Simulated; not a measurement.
The structure in question:

```
Cs Li Y Cl
1.0
    10.62049    0.00000    0.00000
     0.00000   10.62049    0.00000
     0.00000    0.00000   10.62049
Cs Li Y Cl
8 4 4 24
Direct
  0.25000 0.75000 0.75000
  0.25000 0.25000 0.75000
  0.25000 0.25000 0.25000
  0.25000 0.75000 0.25000
  0.75000 0.75000 0.25000
  0.75000 0.25000 0.25000
  0.75000 0.25000 0.75000
  0.75000 0.75000 0.75000
  0.50000 0.00000 0.00000
  0.50000 0.50000 0.50000
  0.00000 0.00000 0.50000
  0.00000 0.50000 0.00000
  0.00000 0.00000 0.00000
  0.00000 0.50000 0.50000
  0.50000 0.00000 0.50000
  0.50000 0.50000 0.00000
  0.24928 0.00000 0.00000
  0.50000 0.74928 0.00000
  0.75072 0.00000 0.00000
  0.50000 0.25072 0.00000
  0.50000 0.00000 0.74928
  0.00000 0.00000 0.75072
  0.24928 0.50000 0.50000
  0.50000 0.24928 0.50000
  0.75072 0.50000 0.50000
  0.50000 0.75072 0.50000
  0.50000 0.50000 0.24928
  0.00000 0.50000 0.25072
  0.74928 0.00000 0.50000
  0.00000 0.74928 0.50000
  0.25072 0.00000 0.50000
  0.00000 0.25072 0.50000
  0.00000 0.00000 0.24928
  0.50000 0.00000 0.25072
  0.74928 0.50000 0.00000
  0.00000 0.24928 0.00000
  0.25072 0.50000 0.00000
  0.00000 0.75072 0.00000
  0.00000 0.50000 0.74928
  0.50000 0.50000 0.75072
```

What would you see if this were drawn?

Composition: Cs₂LiYCl₆. The atoms follow space group Fm-3m (No. 225); the Bravais lattice is face-centred cubic. The prototype is double perovskite (elpasolite, K₂NaAlF₆ type). It has 40 atoms to the cell (8 Cs, 4 Li, 4 Y, 24 Cl). The polyhedra are LiCl6 octahedra and YCl6 octahedra; they share corners. The Cs atoms are each bonded to twelve Cl in a cuboctahedral arrangement at 3.75 Å. Li is surrounded by six Cl in an octahedral arrangement at 2.66 Å. The neighbours of Y are six Cl in an octahedral arrangement at 2.65 Å. Around each Cl lie four Cs, one Li and one Y in a distorted octahedral arrangement (3.75 Å to Cs, 2.66 Å to Li, 2.65 Å to Y). With all bonds counted the structure is a three-dimensional framework. Leaving out the bonds to Cs and Li, what remains is separate YCl6 groups.

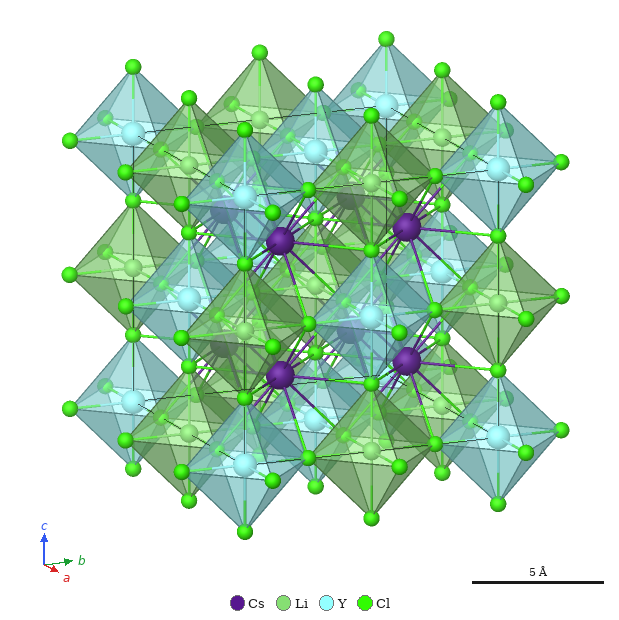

Polyhedral drawing of the structure, looking slightly off an axis. Thin lines show the conventional unit cell, with boundary atoms drawn in all their periodic places. Some neighbours outside the box are added.

The structure comes from a structure as deposited in the Crystallography Open Database. The geometry is the end of a relaxation with DFT PBE, scalar-relativistic, plane waves, PAW.

Timing: the PBE cell relaxation behind this (10 atoms in its input) took 35 s (wall time) on one thread of Arm Neoverse V2, with a peak memory of 0.58 GiB. Launch command: `dft run input.yaml --threads 1 --pin off --max-ram 2560MiB --backend cpu --events-out ev --progress --plain --runs-dir out`. The host was shared, so the time is rough. The program was a development build.
